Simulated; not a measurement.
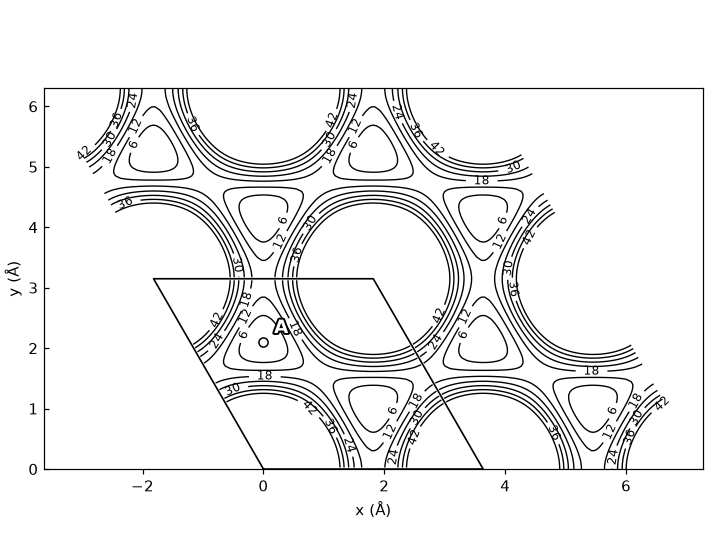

A bilayer of two ZrBrN sheets, the upper one turned by 180 degrees about the normal (12 atoms in the cell). The upper layer of a bilayer is slid over the lower one; relaxed at each slide: nothing; the origin of the map has Br7 above Br6; the distance between the facing planes is held at 3.23 Å. Places are given modulo a cell vector. The map is drawn in real space over the plane of the slide. The scan uses a 6 × 6 grid; 7 points were computed and 29 follow by symmetry. Energies are in mJ/m², from the lowest grid point. At a held distance the lowest stacking need not be the one that binds best once the distance relaxes. Method: DFT PBE+D3(BJ), scalar-relativistic, plane waves, PAW. Settings: cutoff 420 eV, k-mesh 9×9×1, gaussian smearing 0.05 eV, no spin polarisation.

Drawn: contour lines labelled in mJ/m² (none above 42), the outline of one cell of the 2 × 2 shown, the point A. Between grid points the surface is interpolated.

> What is the easiest way out of the well at A, and how high is the barrier?

The easiest path leads from the well at (2/6, 4/6) of the cell vectors to a well of about the same depth at (4/6, 2/6) of the cell vectors. Its highest point lies about 14 mJ/m² above the bottom of the first well on the interpolated surface, at (3/6, 0/6) of the cell vectors. This is the barrier on the constrained surface; relaxing the other coordinates would change it.

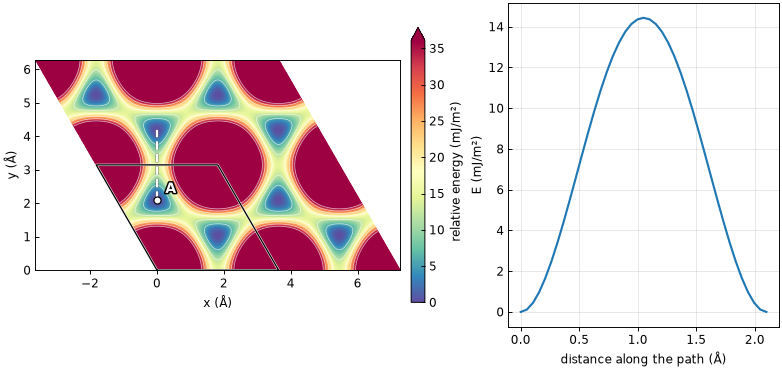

The picture shows a smooth colour map with a few white contour lines, a line along the lowest path, the outline of one cell of the 2 × 2 shown, one colour for all values above the top of the scale, the energy along the path at the right. Between grid points the surface is interpolated.

Time and hardware: the run behind this (12 atoms in its input) took 6.5 min (wall time) on one thread of Intel Xeon Platinum 8375C (Ice Lake). Launch command: `dft run input.yaml --threads 1 --pin off --max-ram 3072MiB --backend cpu --events-out ev --progress --plain --runs-dir out`. The host was shared with other jobs. The program was a development build.
